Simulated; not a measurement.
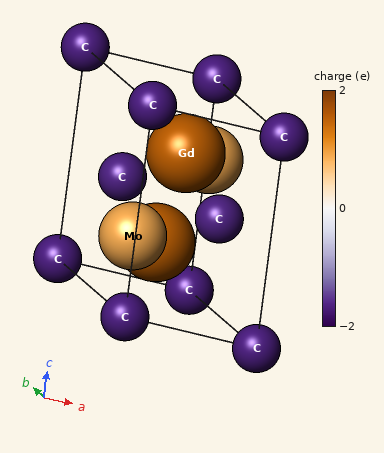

Crystal structure, spheres-only style, seen slightly off an axis. Lines trace the edges of the cell (the run's own, in a reduced setting). The atoms of this Gd$_{2}$Mo$_{2}$C$_{3}$ cell are coloured by their Bader charge.

Level of theory and settings: DFT PBE+U, scalar-relativistic, plane waves, PAW, E_cut = 420 eV, k-points about 0.24 Å⁻¹ apart, Gaussian smearing of 0.05 eV, U_eff = 6.00 eV on Gd f, collinear spins. The state is ferromagnetic.

**Which way does the charge move?**

Most positive: Gd; most negative: C. Charges: about Gd +1.5 e; Mo +0.9 e; C -1.6 e.

It goes back to a measured structure from the Crystallography Open Database. Earlier steps of the study may have refined or changed the cell and positions. It was the input of a calculation with the program.

A run of the calculation behind this (7 atoms in its input, 2 SCF iterations) took 2.6 min of wall time on 4 threads of Arm Neoverse V1, with a peak memory of 3.9 GiB. The host was shared, and the program was a development build.
